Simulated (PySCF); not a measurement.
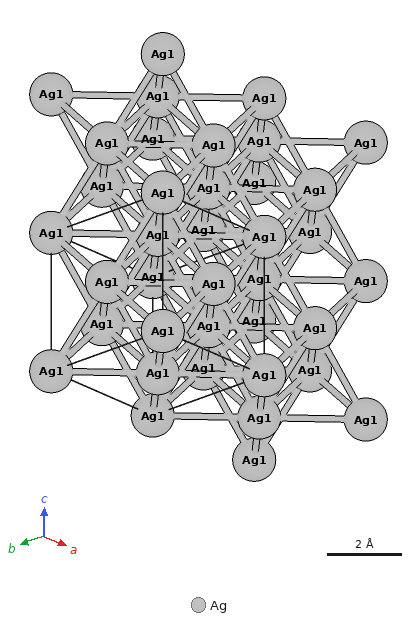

The input geometry (ball-and-stick view of the cell 4 times as large as that of the calculation, set on its symmetry axes, repeated 2 × 1 × 2, seen at an oblique angle; atoms are numbered from 1 in the order of the input). An atom can appear more than once, as a periodic image.

**Run report: Ag, band-structure run**

Ag (Fm-3m, 1 atom in the cell), computed with Kohn-Sham DFT of a periodic cell in Gaussian orbitals, LDA, DZVP-MOLOPT-SR/GTH-PBE, no spin polarisation (PySCF 2.14.0).

The structure derives from an entry of the Crystallography Open Database. It belongs to a series of runs on one base structure; here: functional = LDA.

Log
```
UserWarning: Electron number 11 and spin 0 are not consistent in cell

  warnings.warn('Electron number %d and spin %d are not consistent '
Discarded 0 diffused primitive functions, 0 contracted functions
time reversal: False
k-points in IBZ                         weights
  0:  0.000000,  0.000000,  0.000000    1/64
  1:  0.500000,  0.500000,  0.000000    3/64
  2:  0.500000,  0.500000,  0.500000    4/64
  3:  0.750000,  0.500000,  0.250000    6/64
  4:  0.750000,  0.750000,  0.000000    6/64
  5:  0.750000,  0.750000,  0.250000    24/64
  6:  0.750000,  0.750000,  0.500000    12/64
  7:  0.750000,  0.750000,  0.750000    8/64

******** <class 'pyscf.pbc.scf.smearing.SmearingKsymAdaptedKRKS'> ********
method = SmearingKsymAdaptedKRKS
initial guess = minao
damping factor = 0
level_shift factor = 0
DIIS = <class 'pyscf.scf.diis.CDIIS'>
diis_start_cycle = 1
diis_space = 8
diis_damp = 0
SCF conv_tol = 1e-07
SCF conv_tol_grad = None
SCF max_cycles = 60
direct_scf = True
direct_scf_tol = 1e-13

******** PBC SCF flags ********
N kpts (BZ) = 64
N kpts (IBZ) = 8
Exchange divergence treatment (exxdiv) = ewald
    madelung (= occupied orbital energy shift) = 0.1484643571675699
    Total energy shift due to Ewald probe charge = -1/2 * Nelec*madelung = -0.816553964422
DF object = <pyscf.pbc.df.fft.FFTDF object>
XC functionals = LDA_X,LDA_C_PW
small_rho_cutoff = 0
Uniform grid, mesh = [23 23 23]
Set gradient conv threshold to 0.000316228
nelec by numeric integration = 11.00000381242637
init E= -36.9503412328236
    sigma = 0.00183747  Optimized mu = 0.530112630037  entropy = 0.114033775675
nelec by numeric integration = 10.99999999999996
    Total E(T) = -36.9037527828211  Free energy = -36.9039623164629  E0 = -36.903857549642
cycle= 1 E= -36.9037527828211  delta_E= 0.0466  |g|= 0.671  |ddm|=  8.6
    sigma = 0.00183747  Optimized mu = 0.487146639971  entropy = 0.129914496445
nelec by numeric integration = 10.999999999999995
    Total E(T) = -36.8851904361672  Free energy = -36.885429150157  E0 = -36.8853097931621
cycle= 2 E= -36.8851904361672  delta_E= 0.0186  |g|= 0.861  |ddm|= 17.7
    sigma = 0.00183747  Optimized mu = 0.507429045414  entropy = 0.129904813542
nelec by numeric integration = 10.999999999999972
    Total E(T) = -36.9404728715434  Free energy = -36.9407115677411  E0 = -36.9405922196423
cycle= 3 E= -36.9404728715434  delta_E= -0.0553  |g|= 0.0131  |ddm|= 10.3
    sigma = 0.00183747  Optimized mu = 0.507425641059  entropy = 0.129905054544
nelec by numeric integration = 10.999999999999973
    Total E(T) = -36.9404873837648  Free energy = -36.9407260804054  E0 = -36.9406067320851
cycle= 4 E= -36.9404873837648  delta_E= -1.45e-05  |g|= 0.000595  |ddm|= 0.136
    sigma = 0.00183747  Optimized mu = 0.507397400309  entropy = 0.129905044606
nelec by numeric integration = 10.999999999999972
    Total E(T) = -36.9404874112341  Free energy = -36.9407261078564  E0 = -36.9406067595452
cycle= 5 E= -36.9404874112341  delta_E= -2.75e-08  |g|= 4.16e-06  |ddm|= 0.00696
    sigma = 0.00183747  Optimized mu = 0.507397134154  entropy = 0.129905044423
nelec by numeric integration = 10.999999999999972
    Total E(T) = -36.9404874112333  Free energy = -36.9407261078553  E0 = -36.9406067595443
Extra cycle  E= -36.9404874112333  delta_E= 7.18e-13  |g|= 5.55e-06  |ddm|= 0.000114
converged SCF energy = -36.9404874112333
levels (eV)
k  0.0000  0.0000  0.0000   5.101 8.182 8.182 8.182 9.237 9.237 33.520 35.118 35.118 35.118 42.301
k  0.5000  0.5000  0.0000   6.519 6.664 10.017 10.265 10.265 14.496 19.730 23.848 23.848 30.809 31.832
k  0.5000  0.5000  0.5000   6.546 8.160 8.160 10.051 10.051 12.491 16.588 31.637 31.637 33.680 38.751
k  0.7500  0.5000  0.2500   7.279 7.895 7.895 9.244 10.266 18.931 18.931 19.966 21.282 40.530 40.900
k  0.7500  0.7500  0.0000   6.917 7.377 9.069 9.069 9.142 9.616 27.986 27.986 29.892 30.989 35.691
k  0.7500  0.7500  0.2500   7.034 7.608 8.652 9.033 10.110 13.964 19.099 24.334 26.873 31.898 41.146
k  0.7500  0.7500  0.5000   7.593 7.837 8.221 8.849 9.249 12.421 22.322 22.395 31.377 33.235 42.436
k  0.7500  0.7500  0.7500   6.494 8.379 8.387 8.387 9.365 9.365 24.324 33.537 33.537 35.114 41.175
Mulliken charges [-0.]
nelec by numeric integration = 10.999999999999972
k  0.0000  0.0000  0.0000      5.101    8.182    8.182    8.182    9.237    9.237   33.520   35.118   35.118   35.118   42.301   42.301
k  0.1000  0.0000  0.1000      5.504    8.020    8.335    8.335    9.080    9.308   32.365   32.894   32.894   37.950   42.129   44.274
k  0.2000  0.0000  0.2000      6.520    7.615    8.771    8.771    8.873    9.497   29.527   29.527   31.244   33.138   38.292   47.261
k  0.3000  0.0000  0.3000      6.975    7.148    9.396    9.396    9.737    9.946   26.616   26.616   27.104   30.864   33.791   51.291
k  0.4000  0.0000  0.4000      6.679    6.794    9.939   10.001   10.001   12.519   22.370   24.591   24.591   30.804   32.136   49.512
k  0.5000  0.0000  0.5000      6.519    6.664   10.017   10.265   10.265   14.496   19.730   23.848   23.848   30.809   31.832   48.861
k  0.5000  0.1250  0.6250      6.842    6.976    9.281    9.690   10.265   16.020   19.796   22.018   22.472   34.003   35.385   47.076
k  0.5000  0.2500  0.7500      7.279    7.895    7.895    9.244   10.266   18.931   18.931   19.966   21.282   40.530   40.900   40.900
k  0.3750  0.3750  0.7500      6.959    7.381    8.898    9.461    9.975   17.251   18.245   20.156   25.988   33.695   40.859   46.757
k  0.3125  0.3125  0.6250      7.329    7.953    8.211    9.075    9.646   15.098   19.640   20.856   28.359   33.463   45.233   47.127
k  0.2500  0.2500  0.5000      7.593    7.837    8.221    8.849    9.249   12.421   22.322   22.395   31.377   33.235   42.436   44.031
k  0.1875  0.1875  0.3750      7.220    7.765    8.376    8.833    8.844   10.499   24.901   25.214   34.967   35.281   38.676   41.848
k  0.1250  0.1250  0.2500      6.252    7.902    8.457    8.497    8.976    9.515   28.295   28.381   36.089   37.362   39.242   40.491
k  0.0625  0.0625  0.1250      5.414    8.094    8.264    8.292    9.156    9.258   31.634   33.131   34.776   35.805   42.384   43.117
k  0.0000  0.0000  0.0000      5.101    8.182    8.182    8.182    9.237    9.237   33.520   35.118   35.118   35.118   42.301   42.301
k  0.1000  0.1000  0.1000      5.401    8.116    8.265    8.265    9.209    9.209   31.097   34.804   34.804   35.033   42.970   42.970
k  0.2000  0.2000  0.2000      6.157    8.112    8.390    8.390    9.246    9.246   26.429   34.032   34.032   35.541   42.229   42.229
k  0.3000  0.3000  0.3000      6.638    8.339    8.339    8.996    9.539    9.539   22.310   33.004   33.004   34.609   40.257   40.257
k  0.4000  0.4000  0.4000      6.600    8.215    8.215    9.897    9.897   10.961   18.655   32.038   32.038   33.913   39.099   39.099
k  0.5000  0.5000  0.5000      6.546    8.160    8.160   10.051   10.051   12.491   16.588   31.637   31.637   33.680   38.751   38.751
k  0.5312  0.4375  0.5312      6.699    8.065    8.286    9.564   10.031   13.224   16.630   29.239   30.703   32.129   40.169   43.276
k  0.5625  0.3750  0.5625      7.043    7.864    8.632    8.828    9.979   14.713   16.805   25.531   28.955   31.980   43.039   46.945
k  0.5938  0.3125  0.5938      7.137    7.702    8.542    9.098    9.929   16.441   17.235   22.183   27.274   32.998   45.183   45.514
k  0.6250  0.2500  0.6250      6.959    7.381    8.898    9.461    9.975   17.251   18.245   20.156   25.988   33.695   40.859   46.757
k  0.5625  0.2500  0.6875      7.139    7.455    8.523    9.360   10.148   17.696   18.592   20.224   23.534   35.991   40.867   44.514
k  0.5000  0.2500  0.7500      7.279    7.895    7.895    9.244   10.266   18.931   18.931   19.966   21.282   40.530   40.900   40.900
k  0.5000  0.3000  0.7000      7.365    7.758    8.007    9.225   10.135   17.783   17.928   21.624   22.569   37.479   42.252   44.510
k  0.5000  0.3500  0.6500      7.422    7.587    8.349    9.000    9.982   16.074   17.141   24.233   24.710   34.975   43.597   47.010
k  0.5000  0.4000  0.6000      7.015    7.859    8.584    8.915    9.991   14.467   16.768   27.119   27.195   33.285   41.801   47.748
k  0.5000  0.4500  0.5500      6.677    8.077    8.269    9.621   10.033   13.131   16.623   29.962   30.095   32.544   39.826   43.015
k  0.5000  0.5000  0.5000      6.546    8.160    8.160   10.051   10.051   12.491   16.588   31.637   31.637   33.680   38.751   38.751
k  0.4750  0.4750  0.5500      6.645    8.098    8.241    9.711   10.038   12.988   16.614   30.002   31.003   32.314   39.701   42.200
k  0.4500  0.4500  0.6000      6.903    7.944    8.472    9.103   10.002   14.072   16.712   26.973   29.674   31.896   41.846   45.855
k  0.4250  0.4250  0.6500      7.140    7.803    8.619    8.813    9.955   15.391   16.940   24.141   28.252   32.259   44.161   46.829
k  0.4000  0.4000  0.7000      7.107    7.646    8.586    9.188    9.926   16.784   17.356   21.590   26.977   33.283   44.437   45.855
k  0.3750  0.3750  0.7500      6.959    7.381    8.898    9.461    9.975   17.251   18.245   20.156   25.988   33.695   40.859   46.757
k  0.6250  0.2500  0.6250      6.959    7.381    8.898    9.461    9.975   17.251   18.245   20.156   25.988   33.695   40.859   46.757
k  0.5833  0.1667  0.5833      6.751    6.992    9.475    9.733   10.133   15.905   19.723   20.759   24.835   32.319   36.041   47.782
k  0.5417  0.0833  0.5417      6.591    6.738    9.940   10.017   10.231   14.898   19.741   22.791   24.101   31.328   32.950   48.564
k  0.5000  0.0000  0.5000      6.519    6.664   10.017   10.265   10.265   14.496   19.730   23.848   23.848   30.809   31.832   48.861
```

The run was set up as follows.

Input
```python
import json
import numpy as np
from pyscf.pbc import gto, scf, dft, df

cell = gto.Cell()
cell.basis = 'DZVP-MOLOPT-SR-GTH-q11'
cell.pseudo = 'GTH-PBE-q11'
cell.fromfile('Ag.xyz')
cell.ke_cutoff = 77  # hartree
cell.exp_to_discard = 0.02
cell.precision = 1e-08
cell.space_group_symmetry = True
cell.symmorphic = False
cell.max_memory = 5880  # MB
cell.verbose = 4
cell.build()

res = {}
kpts = cell.make_kpts([4, 4, 4], space_group_symmetry=True, time_reversal_symmetry=True)
cell.space_group_symmetry = False  # the mesh holds the operations; no search on the supercells of the integral code
mf = dft.KRKS(cell, kpts, xc='LDA_X,LDA_C_PW')
mf = mf.multigrid_numint()
mf = mf.smearing(sigma=0.00183747, method='fermi')  # hartree
mf.conv_tol = 1e-07
mf.max_cycle = 60

mf.kernel()
res.update(converged=bool(mf.converged), e_tot=mf.e_tot, nelec=cell.nelectron, nao=cell.nao, mesh=list(map(int, cell.mesh)), a=cell.lattice_vectors().tolist(), coords=cell.atom_coords().tolist(),
           mo_energy=[np.real(x).tolist() for x in mf.mo_energy], mo_occ=[np.real(x).tolist() for x in mf.mo_occ])
res.update(e_free=mf.e_free, e_zero=mf.e_zero)
res.update(kpts=kpts.kpts_scaled_ibz.tolist(), weights=kpts.weights_ibz.tolist())
res['parts'] = {k: float(np.real(v)) for k, v in mf.scf_summary.items() if np.isscalar(v)}
json.dump(res, open('results.json', 'w'))
if not mf.converged:
    raise SystemExit('SCF not converged')

print('levels (eV)')
for i, kp in enumerate(res['kpts'][:40]):
    print('k %7.4f %7.4f %7.4f  ' % tuple(kp), ' '.join('%.3f' % (x * 27.211386) for x in res['mo_energy'][i][:11]))

mf = mf.to_khf()  # unfold to the whole mesh
kpts = mf.kpts
# Mulliken populations
dm, s = np.asarray(mf.make_rdm1()), np.asarray(mf.get_ovlp())
sites = cell.aoslice_by_atom()[:, 2:]
tot = np.einsum('kij,kji->i', dm, s).real / len(kpts)
res['mulliken'] = [cell.atom_charge(i) - tot[a0:a1].sum() for i, (a0, a1) in enumerate(sites)]
print('Mulliken charges', np.round(res['mulliken'], 5))

scaled = np.array([[0.0, 0.0, 0.0], [0.1, 0.0, 0.1], [0.2, 0.0, 0.2], [0.3, 0.0, 0.3], [0.4, 0.0, 0.4], [0.5, 0.0, 0.5], [0.5, 0.125, 0.625], [0.5, 0.25, 0.75], [0.375, 0.375, 0.75], [0.3125, 0.3125, 0.625], [0.25, 0.25, 0.5], [0.1875, 0.1875, 0.375], [0.125, 0.125, 0.25], [0.0625, 0.0625, 0.125], [0.0, 0.0, 0.0], [0.1, 0.1, 0.1], [0.2, 0.2, 0.2], [0.3, 0.3, 0.3], [0.4, 0.4, 0.4], [0.5, 0.5, 0.5], [0.53125, 0.4375, 0.53125], [0.5625, 0.375, 0.5625], [0.59375, 0.3125, 0.59375], [0.625, 0.25, 0.625], [0.5625, 0.25, 0.6875], [0.5, 0.25, 0.75], [0.5, 0.3, 0.7], [0.5, 0.35, 0.65], [0.5, 0.4, 0.6], [0.5, 0.45, 0.55], [0.5, 0.5, 0.5], [0.475, 0.475, 0.55], [0.45, 0.45, 0.6], [0.425, 0.425, 0.65], [0.4, 0.4, 0.7], [0.375, 0.375, 0.75], [0.625, 0.25, 0.625], [0.583333, 0.166667, 0.583333], [0.541667, 0.083333, 0.541667], [0.5, 0.0, 0.5]])  # GXWKGLUWLK,UX
e_kn = mf.get_bands(cell.get_abs_kpts(scaled))[0]
res.update(band_k=np.asarray(scaled).tolist(), bands=np.asarray(e_kn).real.tolist())
for kp, e in zip(scaled, np.asarray(e_kn).real):
    print('k %7.4f %7.4f %7.4f  ' % tuple(kp), ' '.join('%8.3f' % (x * 27.211386) for x in e[:12]))
res['done'] = True
json.dump(res, open('results.json', 'w'))
```

File Ag.xyz
```
1
Lattice="0.0000000000 2.0427500000 2.0427500000 2.0427500000 0.0000000000 2.0427500000 2.0427500000 2.0427500000 0.0000000000" Properties=species:S:1:pos:R:3 pbc="T T T"
Ag     0.0000000000      0.0000000000      0.0000000000
```

Launched with:
```bash
OMP_NUM_THREADS=4 python -u run.py > log
```

Summary

```tsv
quantity	value
outcome	converged
space group (tolerance 0.01 Å)	Fm-3m (225)
electrons treated	11
free energy	−1005.2084 eV
total energy	−1005.2019 eV
Fermi energy	13.807 eV
gap on the k-point mesh	none (metallic)
hardware	4 threads of Arm Neoverse V1, 24 GiB of memory available, shared host
wall time	32 s (CPU time 1.8 min)
peak memory	1.6 GiB
```

Notes

Points of doubt noted for this run: coarse mesh. The k-point mesh may be coarse for a cell of this size, so the results may not be converged.
